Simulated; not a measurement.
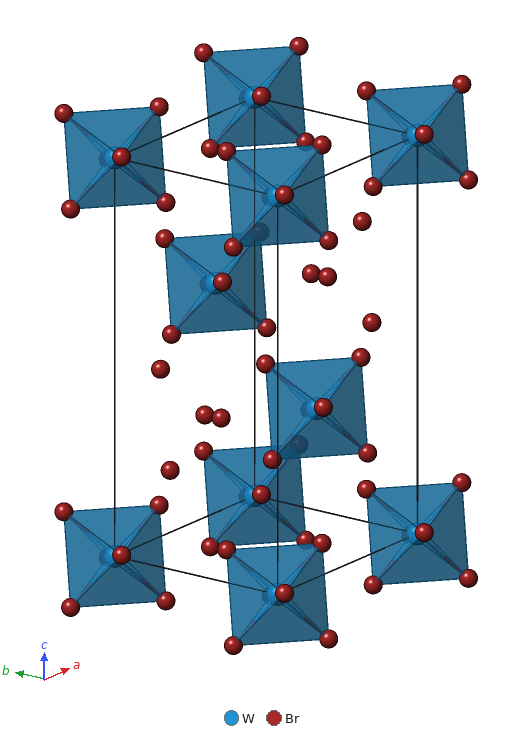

Polyhedral drawing of the structure, looking from a general direction. The wireframe shows the conventional unit cell. A few atoms beyond the faces are included.

What can be read from this drawing?

- The material is WBr6.
- Space group: R-3 (No. 148). Lattice: rhombohedral (trigonal R).
- Cell content 3 W, 18 Br; Z = 3.
- The polyhedra are WBr6 octahedra; they share no atoms with one another.
- Each W has six Br in an octahedral arrangement. The coordination shell of Br holds one W.
- The bonds build separate WBr6 groups.

Origin of the cell: a structure listed in the Materials Project. Earlier steps of the study may have refined or changed the cell and positions. The program was used for an electronic-structure calculation on it.

Cost: the r2SCAN+rVV10 single point behind this (7 atoms in its input) took 15 s on 4 threads of Arm Neoverse V2, with a peak memory of 1.6 GiB. The host was shared, so the time is rough. The program was a development build.
